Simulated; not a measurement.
# SiRu (P2_13): equation of state

Aim: energy against volume of SiRu in PBEsol, for its equilibrium volume and stiffness.

Everything below comes from runs of the program. Logs are shortened: lines on timing, memory, paths and dates and some standing lists are left out, and cuts for length are marked.

## (1) The crystal as given

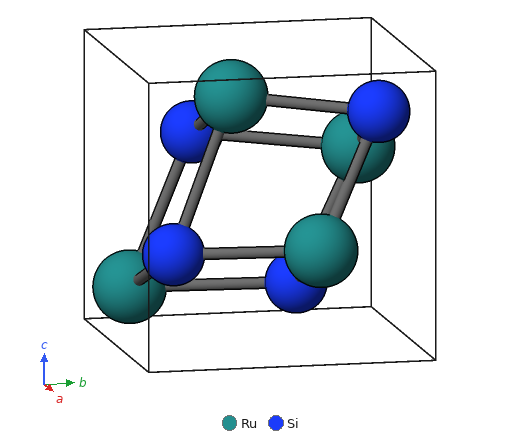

The structure, seen slightly off an axis (ruthenium teal, silicon blue).

The cell comes from a database or a generator and needn't be the stable form of this composition.

## (2) Single point, PBEsol, 12.27 Å³/atom (volume scaled by 0.94)

The input, input.yaml:

```yaml
crystal:
  lattice:
    - [4.6124746258, 0.0, 0.0]
    - [0.0, 4.6124746258, 0.0]
    - [0.0, 0.0, 4.6124746258]
  atoms:
    - { symbol: Ru, position: [0.12940551, 0.12940551, 0.12940551] }
    - { symbol: Ru, position: [0.37059449, 0.87059449, 0.62940551] }
    - { symbol: Ru, position: [0.62940551, 0.37059449, 0.87059449] }
    - { symbol: Ru, position: [0.87059449, 0.62940551, 0.37059449] }
    - { symbol: Si, position: [0.83757773, 0.83757773, 0.83757773] }
    - { symbol: Si, position: [0.66242227, 0.16242227, 0.33757773] }
    - { symbol: Si, position: [0.33757773, 0.66242227, 0.16242227] }
    - { symbol: Si, position: [0.16242227, 0.33757773, 0.66242227] }
hamiltonian:
  xc: pbesol
  pseudopotentials: { kind: paw }
kpoints:
  mp_grid: { grid: [6, 6, 6] }
scf:
  occupations: { method: fermi_dirac, width: 0.05 }
output:
  forces: true
  stress: true
  eigenvalues: true
```

Potentials or basis: built-in PAW.

Started as:

```
$ dft run input.yaml --threads 4 --pin off --max-ram 11264MiB --backend cpu --events-out ev --progress --plain --runs-dir out
```

Output:

```text
Warning: RAYON_NUM_THREADS=4 ignored (pool sized by the plan → 4); use --threads N
Engine: dft, x86_64-unknown-linux-gnu
Pseudopotentials: kind: paw
Pseudopotential: Ru, paw, valence charge 16, recommended cutoff 420 eV (normal), Ru.paw
Pseudopotential: Si, paw, valence charge 4, recommended cutoff 420 eV (normal), Si.paw
Functional definition: PBEsol
  exchange = pbesol_x
  correlation = pbesol_c
Crystal: 8 atoms, lattice volume = 98.130 Å³
Basis set: ecut = 420 eV, 1935 PW (Γ), exchange–correlation on 64×64×64 points (8 copies of the dense FFT grid, shifted against one another)
Bands: 48, of which v1, the nominal top of the filled ones, is band 40 counted from 1 (39 counted from 0)
Symmetry: 12 space group operations
Space group: P213 (ITA 198), of the structure as read, at distance tolerance 4.6e-5 Å
k-points: 24 of 216 (time reversal used)
Non-local potential: Ru, projectors of the file, l = 0: 3, l = 1: 2, l = 2: 2, l = 3: 1
Non-local potential: Si, projectors of the file, l = 0: 2, l = 1: 2, l = 2: 2
PAW form: soft (Blöchl's): semilocal exchange-correlation on the pseudo side does not see the compensation charge
PAW frozen core: Ru, regenerated for the run's functional, and the local potential with it (the file was generated under x = pbe(κ = 0.804, μ = 0.2195149727645171), c = pbe(β = 0.06672455060314922))
PAW frozen core: Si, regenerated for the run's functional, and the local potential with it (the file was generated under x = pbe(κ = 0.804, μ = 0.2195149727645171), c = pbe(β = 0.06672455060314922))
PAW one-centre angular grid: Ru, 590 points (default); XC on 64 Gauss nodes
PAW one-centre angular grid: Si, 110 points (default); XC on 64 Gauss nodes
Initial density: superposition of atomic densities (neutral atoms: chi_scale 0, normalization atom), corrected by the library's trained network
Initial wavefunctions: pseudopotential atomic-orbital guess
Functional: x = pbesol(κ = 0.804, μ = 0.12345679012345678), c = pbesol(β = 0.046)
SCF iter   1: F=—  HF=-25757.407089 eV  |F-HF|=—  |Δ(HF+E_count)|=         —  Δρ=1.24e-2  dr2=9.64e-2  ethr=1.77e-3  ⟨swp⟩=6.2  Hψ=4383  notcnv=0  defer=4
preconditioner: auto → Resta (q_TF=auto, 2.637 Å⁻¹)  ε∞=13.8  [insulator: Δε(μ)=0.326 eV  Ē_g=7.257 eV  σ=0.050 eV  W_gap=0.92  n_scr=26 (ndim 8)  ℏωp=26.0 eV  f_vac=0.000  D(μ)=0.49/eV (n_scr^D=0)  ε∞_Penn≈13.8]
SCF iter   2: F=—  HF=-25757.385000 eV  |F-HF|=—  |Δ(HF+E_count)|=   2.21e-2  Δρ=5.76e-3  dr2=1.89e-2  ethr=1.21e-4  ⟨swp⟩=2.4  Hψ=1689  notcnv=0  defer=38
SCF iter   3: F=—  HF=-25757.380557 eV  |F-HF|=—  |Δ(HF+E_count)|=   4.44e-3  Δρ=8.79e-4  dr2=5.14e-4  ethr=2.36e-5  ⟨swp⟩=2.3  Hψ=1740  notcnv=0  defer=38
SCF iter   4: F=—  HF=-25757.380478 eV  |F-HF|=—  |Δ(HF+E_count)|=   7.89e-5  Δρ=1.24e-4  dr2=1.61e-5  ethr=6.43e-7  ⟨swp⟩=2.2  Hψ=1994  notcnv=0  defer=38
SCF iter   5: F=—  HF=-25757.380531 eV  |F-HF|=—  |Δ(HF+E_count)|=   5.24e-5  Δρ=2.87e-5  dr2=5.77e-7  ethr=2.01e-8  ⟨swp⟩=2.1  Hψ=1902  notcnv=0  defer=38
SCF iter   6: F=-25757.380531 eV  HF=-25757.380531 eV  |F-HF|=1.80e-8  |Δ(HF+E_count)|=   1.27e-7  Δρ=7.15e-6  dr2=3.88e-8  ethr=1.25e-10  ⟨swp⟩=9.0  Hψ=5031  notcnv=0
SCF 1 converged in 6 iterations: F = -25757.380531 eV  dr2 = 3.88e-8
SCF converged after 6 iterations
Free energy (F): -25757.380531 eV
Harris-Foulkes:  -25757.380531 eV  (|F-HF|=1.80e-8)
Internal energy: -25757.372208 eV  (E = F + TS)
E sigma→0 (E₀):  -25757.376369 eV
Entropy (-TS):   -0.008323 eV (-1.040 meV/atom)
Fermi energy:    19.545756 eV
--- Per-component energies (eV) ---
  E_band       = -268.131869
  E_kinetic    = 2261.946768
  E_local      = -6772.547964  (includes V_loc(G=0)·N_el)
  E_nonlocal   = 1484.443216
  E_hartree    = 2413.812091
  E_xc         = -994.679143
  E_vxc        = -1165.898601  (∫ρ·V_xc dr)
  E_paw        = -15596.725227  (= ΣΔE_a)
  E_vpaw       = -903.685462  (= ΣTr[D̂ρ^β])
  E_aug_tail   = -0.000642  (compensation charges beyond the density's cutoff)
  E_ewald      = -8554.760734
  E_core_change = 1.139427  (= ΣΔE_core)
  E_smearing   = -0.008323  (= −TS)
  E_closure    = 0.000000  (closes the sum)
  Σ components = -25757.380531   (vs F -25757.380531, Δ=0.00e0)
--- Forces (eV/Å), atoms counted from 1 ---
  atom   1  Ru     0.28809982     0.28809982     0.28809982
  atom   2  Ru    -0.28809982    -0.28809982     0.28809982
  atom   3  Ru     0.28809982    -0.28809982    -0.28809982
  atom   4  Ru    -0.28809982     0.28809982    -0.28809982
  atom   5  Si     0.15279693     0.15279693     0.15279693
  atom   6  Si    -0.15279693    -0.15279693     0.15279693
  atom   7  Si     0.15279693    -0.15279693    -0.15279693
  atom   8  Si    -0.15279693     0.15279693    -0.15279693
  max |Σ_I F_I| component: 8.33e-17 eV/Å
--- Stress (GPa, compression-positive) ---
       15.511146       0.000000      -0.000000
        0.000000      15.511146      -0.000000
       -0.000000       0.000000      15.511146
  P = ⅓ Tr σ = 15.5111 GPa (155.111 kbar)
--- Band table (eV; the first three rows and the last of 24) ---
  k-point 0: bands = ["-53.2482", "-53.1816", "-53.1816", "-53.1816", "-23.5520", "-23.5520", "-23.5520", "-23.3830", "-23.3830", "-23.3830", "-23.3231", "-23.1843", "-23.1843", "-23.1033", "-23.1033", "-23.1033", "6.4590", "10.7461", "10.7461", "10.7461", "13.6414", "13.6414", "13.6414", "14.4778", "14.5879", "14.5879", "14.5879", "15.4521", "15.4521", "15.4544", "15.4544", "15.4544", "16.8068", "16.8068", "16.8068", "18.9364", "18.9364", "18.9364", "19.1170", "19.1170", "20.6132", "20.6132", "20.6132", "22.9180", "22.9180", "22.9180", "24.2641", "24.2641"]
  k-point 1: bands = ["-53.2448", "-53.1924", "-53.1805", "-53.1753", "-23.5799", "-23.5580", "-23.5114", "-23.4206", "-23.3972", "-23.3325", "-23.3298", "-23.1818", "-23.1712", "-23.1130", "-23.1123", "-23.0999", "6.6706", "10.0771", "10.7716", "11.2593", "12.8698", "13.8100", "14.1453", "14.2074", "14.3348", "14.6668", "15.1721", "15.2591", "15.3159", "15.4667", "15.6432", "15.6628", "16.5369", "16.9261", "17.1357", "18.4509", "18.5315", "18.9883", "19.1094", "19.4248", "20.1483", "20.4650", "21.1580", "22.6158", "22.8223", "23.0881", "23.8326", "24.2892"]
  k-point 2: bands = ["-53.2354", "-53.2065", "-53.1778", "-53.1734", "-23.5909", "-23.5723", "-23.4710", "-23.4302", "-23.4258", "-23.3594", "-23.2705", "-23.1832", "-23.1443", "-23.1330", "-23.1242", "-23.1047", "7.2758", "9.1901", "10.8791", "11.4217", "12.5298", "13.5671", "14.2219", "14.2568", "14.5091", "14.7498", "15.1785", "15.3309", "15.4683", "15.4959", "15.9274", "16.1047", "16.5318", "16.9223", "17.1716", "17.5983", "18.3503", "18.7109", "19.1591", "19.3749", "19.8641", "20.0989", "21.6315", "22.4268", "22.4693", "23.1026", "23.7513", "24.4460"]
  k-point 23: bands = ["-53.1982", "-53.1982", "-53.1982", "-53.1982", "-23.5401", "-23.5401", "-23.5401", "-23.5401", "-23.3146", "-23.3146", "-23.3146", "-23.3146", "-23.0997", "-23.0997", "-23.0997", "-23.0997", "10.1023", "10.1023", "10.1023", "10.1023", "12.9193", "12.9193", "12.9193", "12.9193", "14.9572", "14.9572", "14.9572", "14.9572", "15.1423", "15.1423", "15.1423", "15.1423", "17.8156", "17.8156", "17.8156", "17.8156", "18.2839", "18.2839", "18.2839", "18.2839", "20.2154", "20.2154", "20.2154", "20.2154", "23.9534", "23.9534", "23.9534", "23.9534"]
```

It took 2 s on 4 threads of Intel Xeon 6975P-C (Granite Rapids), shared host; peak memory 0.46 GiB.

What came out:

```
Free energy            : -25757.3805 eV
Pressure               : 15.5 GPa
Largest force          : 0.499 eV/Å
Band gap on the k mesh : 0.28 eV, indirect (least direct gap 0.35 eV)
```

Caveat: the PAW data sets come from PBE, with cores solved anew for the run's functional, which leaves a small shift of forces and pressure.

## (3) Single point, PBEsol, 12.53 Å³/atom (volume scaled by 0.96)

Edit input.yaml of step 2 so:

```diff
@@ -2,5 +2,5 @@
   lattice:
-    - [4.6124746258, 0.0, 0.0]
-    - [0.0, 4.6124746258, 0.0]
-    - [0.0, 0.0, 4.6124746258]
+    - [4.6449579117, 0.0, 0.0]
+    - [0.0, 4.6449579117, 0.0]
+    - [0.0, 0.0, 4.6449579117]
   atoms:
@@ -25 +25,5 @@
   eigenvalues: true
+  write_density: true
+  write_potential: true
+  elf: true
+  volumetric_format: npy
```

Potentials or basis: built-in PAW.

Started as:

```
$ dft run input.yaml --threads 4 --pin off --max-ram 11264MiB --backend cpu --events-out ev --progress --plain --runs-dir out
```

It took 1.6 s on 4 threads of Intel Xeon 6975P-C (Granite Rapids), shared host; peak memory 0.49 GiB.

Results (log left out):

* Free energy: -25757.5384 eV
* Pressure: 8.8 GPa
* Largest force: 0.336 eV/Å
* Band gap on the k mesh: 0.28 eV, indirect (least direct gap 0.34 eV)

Caveat: the PAW data sets come from PBE, with cores solved anew for the run's functional, which leaves a small shift of forces and pressure.

## (4) Single point, PBEsol, 12.79 Å³/atom (volume scaled by 0.98)

Edit input.yaml of step 3 so:

```diff
@@ -2,5 +2,5 @@
   lattice:
-    - [4.6449579117, 0.0, 0.0]
-    - [0.0, 4.6449579117, 0.0]
-    - [0.0, 0.0, 4.6449579117]
+    - [4.6769931165, 0.0, 0.0]
+    - [0.0, 4.6769931165, 0.0]
+    - [0.0, 0.0, 4.6769931165]
   atoms:
@@ -25,5 +25 @@
   eigenvalues: true
-  write_density: true
-  write_potential: true
-  elf: true
-  volumetric_format: npy
```

Started as:

```
$ dft run input.yaml --threads 4 --pin off --max-ram 11264MiB --backend cpu --events-out ev --progress --plain --runs-dir out
```

It took 1.3 s on 4 threads of Intel Xeon 6975P-C (Granite Rapids), shared host; peak memory 0.47 GiB.

The run converged. Its results:

| Item | Value |
| --- | --- |
| Free energy | -25757.6141 eV |
| Pressure | 2.9 GPa |
| Largest force | 0.186 eV/Å |
| Band gap on the k mesh | 0.27 eV, indirect (least direct gap 0.33 eV) |

Caveat: the PAW data sets come from PBE, with cores solved anew for the run's functional, which leaves a small shift of forces and pressure.

## (5) Single point, PBEsol, 13.05 Å³/atom

Edit input.yaml of step 4 so:

```diff
@@ -2,5 +2,5 @@
   lattice:
-    - [4.6769931165, 0.0, 0.0]
-    - [0.0, 4.6769931165, 0.0]
-    - [0.0, 0.0, 4.6769931165]
+    - [4.70859538, 0.0, 0.0]
+    - [0.0, 4.70859538, 0.0]
+    - [0.0, 0.0, 4.70859538]
   atoms:
```

Started as:

```
$ dft run input.yaml --threads 4 --pin off --max-ram 11264MiB --backend cpu --events-out ev --progress --plain --runs-dir out
```

It took 1.3 s on 4 threads of Intel Xeon 6975P-C (Granite Rapids), shared host; peak memory 0.48 GiB.

Results (log left out):

```
Free energy            : -25757.6164 eV
Pressure               : -2.4 GPa
Largest force          : 0.046 eV/Å
Band gap on the k mesh : 0.27 eV, indirect (least direct gap 0.33 eV)
```

Caveat: the PAW data sets come from PBE, with cores solved anew for the run's functional, which leaves a small shift of forces and pressure.

## (6) Single point, PBEsol, 13.31 Å³/atom (volume scaled by 1.02)

Edit input.yaml of step 5 so:

```diff
@@ -2,5 +2,5 @@
   lattice:
-    - [4.70859538, 0.0, 0.0]
-    - [0.0, 4.70859538, 0.0]
-    - [0.0, 0.0, 4.70859538]
+    - [4.7397790396, 0.0, 0.0]
+    - [0.0, 4.7397790396, 0.0]
+    - [0.0, 0.0, 4.7397790396]
   atoms:
```

Potentials or basis: built-in PAW.

Started as:

```
$ dft run input.yaml --threads 4 --pin off --max-ram 11264MiB --backend cpu --events-out ev --progress --plain --runs-dir out
```

Wall time 1.3 s (4 threads of Intel Xeon 6975P-C (Granite Rapids), shared host); peak memory 0.47 GiB.

The run converged. Its results:

```
Free energy            : -25757.5530 eV
Pressure               : -7.2 GPa
Largest force          : 0.084 eV/Å
Band gap on the k mesh : 0.26 eV, indirect (least direct gap 0.32 eV)
```

Caveat: the PAW data sets come from PBE, with cores solved anew for the run's functional, which leaves a small shift of forces and pressure.

## (7) Single point, PBEsol, 13.57 Å³/atom (volume scaled by 1.04)

Edit input.yaml of step 6 so:

```diff
@@ -2,5 +2,5 @@
   lattice:
-    - [4.7397790396, 0.0, 0.0]
-    - [0.0, 4.7397790396, 0.0]
-    - [0.0, 0.0, 4.7397790396]
+    - [4.770557688, 0.0, 0.0]
+    - [0.0, 4.770557688, 0.0]
+    - [0.0, 0.0, 4.770557688]
   atoms:
```

Started as:

```
$ dft run input.yaml --threads 4 --pin off --max-ram 11264MiB --backend cpu --events-out ev --progress --plain --runs-dir out
```

Wall time 1.3 s (4 threads of Intel Xeon 6975P-C (Granite Rapids), shared host); peak memory 0.48 GiB.

It converged, with:

```
Free energy            : -25757.4309 eV
Pressure               : -11.4 GPa
Largest force          : 0.204 eV/Å
Band gap on the k mesh : 0.26 eV, indirect (least direct gap 0.31 eV)
```

Caveat: the PAW data sets come from PBE, with cores solved anew for the run's functional, which leaves a small shift of forces and pressure.

[end of part 1 of 2]
